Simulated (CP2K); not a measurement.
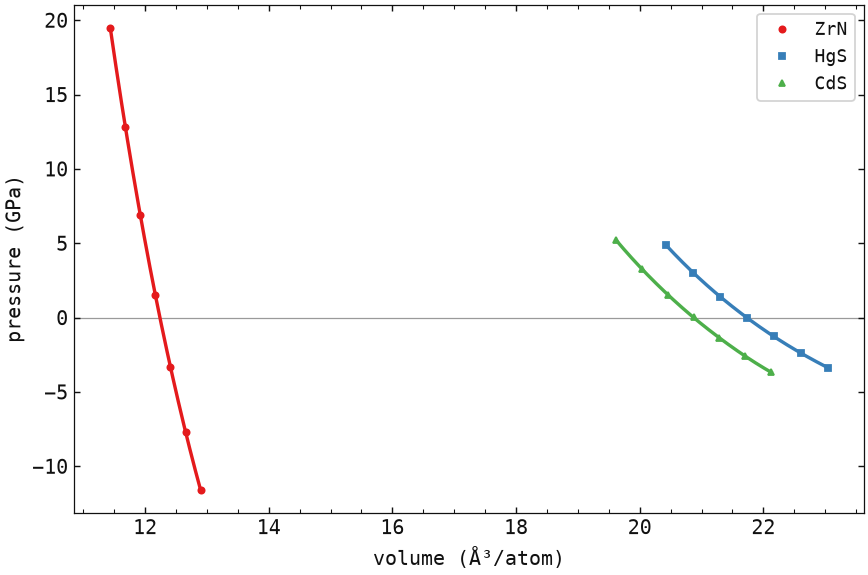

The figure shows the pressure against volume, with one curve for each compound, for CdS, HgS and ZrN (all in space group Fm-3m (No. 225)).

Method: DFT in Gaussian orbitals with a plane-wave density, no spin polarisation; energies at scaled volumes of the given cell, shape and fractions fixed, counted from the fit's minimum, third-order Birch-Murnaghan fit (CP2K 2026.2). Level: PBE.

```
       setting                        value
   occupations                  Fermi–Dirac
smearing width                      0.05 eV
    potentials  GTH PBE with UZH TZVP basis
density cutoff                      6123 eV
```

Settings that differ: ZrN: k mesh 10×10×10; HgS: k mesh 8×8×8; CdS: k mesh 8×8×8.

> Order the curves by fitted equilibrium volume, smallest first.

ZrN 12.240, CdS 20.873, HgS 21.731 Å³/atom.

> Order the curves by fitted bulk modulus, smallest first.

HgS 67.0, CdS 72.5, ZrN 247.9 GPa.

Caveats: spin-orbit coupling left out, heavy elements (HgS).

The computed values:

ZrN:
```json
{"volume (Å³/atom)": "11.44", "pressure (GPa)": "19.48"}
{"volume (Å³/atom)": "11.68", "pressure (GPa)": "12.84"}
{"volume (Å³/atom)": "11.92", "pressure (GPa)": "6.87"}
{"volume (Å³/atom)": "12.17", "pressure (GPa)": "1.50"}
{"volume (Å³/atom)": "12.41", "pressure (GPa)": "-3.32"}
{"volume (Å³/atom)": "12.65", "pressure (GPa)": "-7.67"}
{"volume (Å³/atom)": "12.90", "pressure (GPa)": "-11.58"}
```

HgS:
```json
{"volume (Å³/atom)": "20.43", "pressure (GPa)": "4.85"}
{"volume (Å³/atom)": "20.87", "pressure (GPa)": "3.02"}
{"volume (Å³/atom)": "21.30", "pressure (GPa)": "1.41"}
{"volume (Å³/atom)": "21.74", "pressure (GPa)": "-0.01"}
{"volume (Å³/atom)": "22.17", "pressure (GPa)": "-1.27"}
{"volume (Å³/atom)": "22.60", "pressure (GPa)": "-2.38"}
{"volume (Å³/atom)": "23.04", "pressure (GPa)": "-3.36"}
```

CdS:
```json
{"volume (Å³/atom)": "19.62", "pressure (GPa)": "5.21"}
{"volume (Å³/atom)": "20.04", "pressure (GPa)": "3.27"}
{"volume (Å³/atom)": "20.45", "pressure (GPa)": "1.55"}
{"volume (Å³/atom)": "20.87", "pressure (GPa)": "0.01"}
{"volume (Å³/atom)": "21.29", "pressure (GPa)": "-1.36"}
{"volume (Å³/atom)": "21.71", "pressure (GPa)": "-2.59"}
{"volume (Å³/atom)": "22.12", "pressure (GPa)": "-3.67"}
```

Cost: 3 timed runs behind this (PBE equation of state; inputs of 2 atoms) took 3.6 to 36 min of wall time each, on one thread of various Arm Neoverse and Intel Xeon processors. The hosts were shared, so the times are rough.
